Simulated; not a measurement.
**TaN: single-point calculation (part 2 of 2)**

TaN (slab, 32 atoms in the cell); DFT PBE, scalar-relativistic, plane waves, PAW, no spin polarisation; cutoff 420 eV, 4×3×1 k-mesh, Gaussian smearing of 0.1 eV. The structure derives from an entry of the Crystallography Open Database. It belongs to a series of runs on one base structure; here: the slab at its places in the relaxed adsorbed structure.

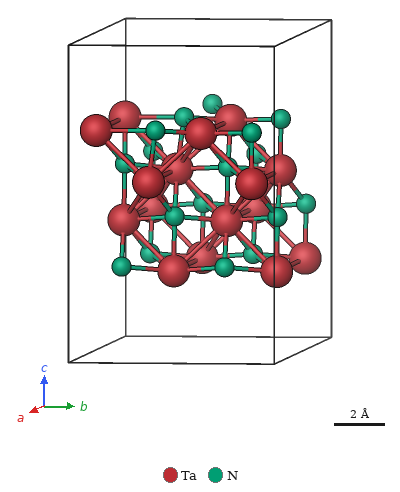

Figure 1. The structure as given in the input (ball-and-stick view of the cell of the calculation, with the vacuum cut short, seen slightly off an axis).

**Log, continued**
```
--- Forces (eV/Å), atoms counted from 1 ---
  atom   1  Ta     0.01184623     0.23357791     0.49664018
  atom   2  Ta     0.00349030     0.24848705     0.51068877
  atom   3  Ta    -0.00654579     0.23358096     0.49506313
  atom   4  Ta     0.00354045     0.25954013     0.52258189
  atom   5  N     -0.00311179    -0.48731430     0.45143633
  atom   6  N     -0.00274976    -0.50166075     0.50162984
  atom   7  N     -0.00416999    -0.48095029     0.46093219
  atom   8  N     -0.00136281    -0.50221244     0.50163241
  atom   9  Ta     0.02035878     0.12976407    -0.69802140
  atom  10  Ta    -0.00106986     0.23308144    -0.35140565
  atom  11  Ta    -0.01657662     0.12484513    -0.70506689
  atom  12  Ta    -0.00197724     0.26427473    -0.31156702
  atom  13  N     -0.00108510    -0.05319805    -0.33375553
  atom  14  N     -0.01449990     0.15723546    -0.53156375
  atom  15  N     -0.00266826    -0.03899264    -0.33787633
  atom  16  N      0.00919944     0.15566668    -0.53154861
  atom  17  Ta    -0.01832390     0.00087604     0.05240026
  atom  18  Ta     0.01244247     0.06269907    -0.13742617
  atom  19  Ta     0.01778523     0.00154464     0.04469512
  atom  20  Ta    -0.00963991     0.19672871    -0.01983472
  atom  21  N      0.00701107     0.03310586    -0.03065069
  atom  22  N      0.00821137     0.08802947     0.00387034
  atom  23  N     -0.00053010     0.08916495     0.23259054
  atom  24  N     -0.00826622     0.08539420     0.00709140
  atom  25  Ta    -0.23044360    -0.70585680    -1.16853643
  atom  26  Ta     0.00711719     0.19272801    -0.13424476
  atom  27  Ta     0.23427871    -0.70712791    -1.17486783
  atom  28  Ta    -0.00923450    -0.43776099    -0.17811780
  atom  29  N     -0.00220468     0.85991305     0.82308893
  atom  30  N      0.06375452    -0.36702729     0.29125838
  atom  31  N     -0.00323154     1.01086851     0.96955748
  atom  32  N     -0.06134212    -0.37898131     0.27913981
  max |Σ_I F_I| component: 1.87e-4 eV/Å
--- Band table (eV; the first three rows and the last of 7) ---
  k-point 0: bands = ["-65.5384", "-65.5104", "-65.5080", "-65.5016", "-65.4756", "-65.4751", "-65.4739", "-65.4152", "-65.2685", "-65.2341", "-65.1824", "-65.1447", "-65.0821", "-65.0482", "-65.0333", "-65.0005", "-32.6091", "-32.4664", "-32.3948", "-32.3865", "-32.3090", "-32.3051", "-32.3011", "-32.2724", "-32.2539", "-32.2518", "-32.2366", "-32.1844", "-32.1592", "-32.1506", "-32.1482", "-32.1275", "-32.1244", "-32.0694", "-32.0667", "-32.0601", "-31.9586", "-31.9228", "-31.8952", "-31.8918",
      "-31.8806", "-31.8582", "-31.8483", "-31.8038", "-31.7748", "-31.7566", "-31.7540", "-31.7371", "-31.6595", "-31.6327", "-31.6024", "-31.5267", "-31.5219", "-31.5197", "-31.5154", "-31.4998", "-31.4975", "-31.4902", "-31.4897", "-31.4638", "-31.4613", "-31.3901", "-31.2581", "-31.2087", "-13.9283", "-12.8584", "-12.4901", "-12.4579", "-12.3993", "-12.3037", "-12.2923", "-12.1601", "-12.0367", "-11.7196", "-11.6049", "-11.4811", "-11.4623", "-11.2034", "-11.1964", "-11.1800",
      "-5.1724", "-4.5032", "-4.4555", "-4.4334", "-4.0399", "-3.8960", "-3.7622", "-3.7230", "-3.6274", "-3.5510", "-3.3901", "-3.2669", "-3.2563", "-3.0450", "-2.8766", "-2.8133", "-2.5484", "-2.3573", "-2.3454", "-2.1851", "-2.0446", "-1.9177", "-1.8752", "-1.8236", "-1.7393", "-1.7182", "-1.6168", "-1.5132", "-1.4143", "-1.3940", "-1.3565", "-1.1898", "-1.1469", "-0.9464", "-0.9005", "-0.8258", "-0.7411", "-0.6732", "-0.6609", "-0.5995",
      "-0.5046", "-0.3907", "-0.3154", "-0.2689", "0.0961", "0.1369", "0.1786", "0.3859", "0.5106", "0.6184", "0.8762", "1.0797", "1.1089", "1.4227", "1.7624", "1.8690", "2.1403", "2.4173", "2.4752", "2.4944", "2.7462", "3.0609", "3.3114", "3.4481", "3.4740", "3.4810", "3.6144", "3.7186", "3.7597", "3.9107", "4.1339", "4.3667", "4.6931", "4.8716", "4.8803", "5.0352", "5.2395", "5.2600", "5.3373", "5.3855",
      "5.6009", "5.6967", "5.8575", "5.8983", "6.0150", "6.0843", "6.0954", "6.1875", "6.2565", "6.2799", "6.3561", "6.3974", "6.4561", "6.5011", "6.5790", "6.7004"]
  k-point 1: bands = ["-65.5384", "-65.5098", "-65.5086", "-65.5016", "-65.4756", "-65.4751", "-65.4739", "-65.4152", "-65.2685", "-65.2341", "-65.1825", "-65.1447", "-65.0819", "-65.0482", "-65.0334", "-65.0005", "-32.6078", "-32.4633", "-32.3865", "-32.3338", "-32.3294", "-32.3059", "-32.2996", "-32.2887", "-32.2501", "-32.2490", "-32.2464", "-32.1865", "-32.1724", "-32.1646", "-32.1472", "-32.1179", "-32.1177", "-32.1132", "-32.0746", "-32.0696", "-31.9328", "-31.9178", "-31.8923", "-31.8883",
      "-31.8785", "-31.8602", "-31.8474", "-31.8069", "-31.7691", "-31.7587", "-31.7573", "-31.7381", "-31.6553", "-31.6019", "-31.5935", "-31.5450", "-31.5305", "-31.5216", "-31.5177", "-31.5031", "-31.4977", "-31.4922", "-31.4888", "-31.4640", "-31.4494", "-31.3988", "-31.2544", "-31.2112", "-13.6876", "-13.0702", "-12.6783", "-12.3875", "-12.3658", "-12.2928", "-12.2924", "-12.1596", "-11.9404", "-11.7534", "-11.5951", "-11.4788", "-11.4600", "-11.2860", "-11.1914", "-11.1757",
      "-4.8585", "-4.4865", "-4.4365", "-4.3679", "-4.3346", "-4.2084", "-4.1835", "-3.8027", "-3.6672", "-3.6085", "-3.5532", "-3.3389", "-3.2739", "-3.1000", "-3.0621", "-3.0483", "-2.6825", "-2.1654", "-2.1293", "-2.0617", "-1.8236", "-1.7274", "-1.7212", "-1.6835", "-1.6631", "-1.5745", "-1.5317", "-1.3310", "-1.2550", "-1.1856", "-1.1523", "-1.0279", "-1.0233", "-0.9601", "-0.8629", "-0.8102", "-0.7838", "-0.6881", "-0.6330", "-0.5285",
      "-0.4733", "-0.4115", "-0.3639", "-0.2252", "-0.1422", "-0.0564", "0.0125", "0.4673", "0.5123", "0.5555", "1.4032", "1.4438", "1.5532", "1.7316", "1.9082", "1.9194", "2.1223", "2.2695", "2.3455", "2.3554", "2.8250", "2.9704", "3.1421", "3.1754", "3.2130", "3.2213", "3.6140", "3.8388", "3.8878", "3.9736", "3.9954", "4.4044", "4.5225", "4.5228", "4.5884", "4.8641", "5.0072", "5.0712", "5.1031", "5.3965",
      "5.3995", "5.7155", "5.7825", "5.9519", "6.0341", "6.0947", "6.1107", "6.1139", "6.3171", "6.3188", "6.4021", "6.5512", "6.5718", "6.6196", "6.6959", "6.7204"]
  k-point 2: bands = ["-65.5331", "-65.5069", "-65.5053", "-65.5032", "-65.4806", "-65.4800", "-65.4703", "-65.4189", "-65.2635", "-65.2391", "-65.1773", "-65.1499", "-65.0772", "-65.0531", "-65.0285", "-65.0053", "-32.5144", "-32.3840", "-32.3717", "-32.3502", "-32.2922", "-32.2784", "-32.2689", "-32.2643", "-32.2409", "-32.2303", "-32.2238", "-32.1640", "-32.1511", "-32.1371", "-32.1334", "-32.0912", "-32.0801", "-32.0774", "-32.0504", "-32.0261", "-31.9648", "-31.9397", "-31.9305", "-31.9265",
      "-31.8686", "-31.8615", "-31.8507", "-31.8319", "-31.7912", "-31.7823", "-31.7701", "-31.7583", "-31.6285", "-31.6163", "-31.6113", "-31.5900", "-31.5882", "-31.5749", "-31.5547", "-31.5269", "-31.5151", "-31.5064", "-31.4954", "-31.4625", "-31.4561", "-31.3940", "-31.3446", "-31.2953", "-13.6940", "-12.7319", "-12.5661", "-12.5405", "-12.4250", "-12.3156", "-12.2959", "-12.2082", "-11.9722", "-11.6514", "-11.5765", "-11.5687", "-11.4744", "-11.2976", "-11.2014", "-11.1652",
      "-4.8529", "-4.2650", "-4.2532", "-4.1986", "-3.9042", "-3.8564", "-3.8029", "-3.7182", "-3.4839", "-3.4548", "-3.3029", "-3.1600", "-3.0644", "-3.0414", "-2.9071", "-2.8865", "-2.6069", "-2.4972", "-2.2544", "-2.2048", "-2.1190", "-2.0145", "-1.9186", "-1.8612", "-1.8275", "-1.6259", "-1.5502", "-1.5092", "-1.4940", "-1.4496", "-1.3370", "-1.3056", "-1.1638", "-1.0068", "-0.9411", "-0.8221", "-0.7964", "-0.6920", "-0.6578", "-0.5599",
      "-0.5252", "-0.4972", "-0.2922", "-0.2872", "-0.2199", "-0.1826", "0.0389", "0.0652", "0.7481", "1.1197", "1.2508", "1.3873", "1.5293", "1.5882", "1.8519", "1.9300", "2.0044", "2.2954", "2.3439", "2.4608", "2.5665", "3.1117", "3.2117", "3.2154", "3.2631", "3.3948", "3.4549", "3.6096", "3.6612", "3.8634", "4.2010", "4.4596", "4.4808", "4.5406", "4.6919", "4.8374", "4.8926", "4.9815", "5.1737", "5.3136",
      "5.3362", "5.6145", "5.7980", "5.8863", "5.9426", "5.9898", "6.0241", "6.0727", "6.2067", "6.2370", "6.4427", "6.5022", "6.5280", "6.6149", "6.6749", "6.7319"]
  k-point 6: bands = ["-65.5224", "-65.5176", "-65.4938", "-65.4924", "-65.4919", "-65.4911", "-65.4661", "-65.4231", "-65.2524", "-65.2503", "-65.1679", "-65.1594", "-65.0671", "-65.0631", "-65.0171", "-65.0167", "-32.3276", "-32.3179", "-32.3145", "-32.2924", "-32.2769", "-32.2695", "-32.2605", "-32.2576", "-32.2466", "-32.2250", "-32.1891", "-32.1703", "-32.1451", "-32.1356", "-32.1191", "-32.1026", "-32.0737", "-32.0588", "-32.0359", "-32.0148", "-31.9292", "-31.9272", "-31.9056", "-31.8999",
      "-31.8890", "-31.8838", "-31.8430", "-31.8367", "-31.8029", "-31.7998", "-31.7946", "-31.7914", "-31.6964", "-31.6797", "-31.6745", "-31.6673", "-31.5771", "-31.5586", "-31.5487", "-31.5424", "-31.5230", "-31.5145", "-31.5111", "-31.4906", "-31.4642", "-31.4484", "-31.4050", "-31.3987", "-13.2049", "-12.9670", "-12.7383", "-12.5250", "-12.3777", "-12.3550", "-12.2708", "-12.2199", "-11.8419", "-11.7135", "-11.6121", "-11.5166", "-11.4522", "-11.4194", "-11.2314", "-11.1488",
      "-4.3275", "-4.0989", "-4.0289", "-3.8997", "-3.8854", "-3.8107", "-3.6997", "-3.4783", "-3.4486", "-3.3911", "-3.2724", "-3.2459", "-3.0640", "-2.8905", "-2.8608", "-2.8379", "-2.6395", "-2.6151", "-2.4814", "-2.3230", "-2.1562", "-2.0541", "-1.9484", "-1.9272", "-1.8898", "-1.7425", "-1.7113", "-1.5982", "-1.4041", "-1.2981", "-1.2843", "-1.2545", "-1.1281", "-1.0228", "-0.9606", "-0.9022", "-0.8008", "-0.7725", "-0.7093", "-0.6860",
      "-0.6480", "-0.4816", "-0.4326", "-0.3045", "-0.2309", "-0.1672", "-0.0677", "0.0721", "1.1009", "1.2580", "1.4685", "1.6973", "1.7342", "1.8770", "1.9219", "1.9857", "2.1789", "2.2105", "2.2400", "2.3664", "2.4807", "2.6979", "2.9406", "2.9749", "3.0102", "3.0364", "3.1041", "3.6339", "4.0779", "4.1109", "4.1947", "4.2349", "4.2937", "4.3561", "4.5151", "4.6062", "4.6925", "4.9115", "4.9766", "5.0768",
      "5.2458", "5.4294", "5.4439", "5.5543", "5.5684", "5.6686", "5.8213", "5.9920", "6.0183", "6.1975", "6.2255", "6.3978", "6.4379", "6.4874", "6.5095", "6.6153"]
```

**Summary**

```tsv
quantity	value
outcome	converged
electrons treated	288
free energy	−165078.8834 eV
work function, top face	3.58 eV
work function, bottom face	4.21 eV
Fermi energy	3.156 eV
gap on the k-point mesh	none (metallic)
work function (upper face)	3.58 eV
largest force (length of the vector)	1.401 eV/Å
hardware	4 threads of Intel Xeon (Granite Rapids), 16 GiB of memory available, shared host
wall time	22 s (CPU time 88 s)
peak memory	3.9 GiB
```

**Notes**

Spin–orbit coupling is left out, which matters for Ta.
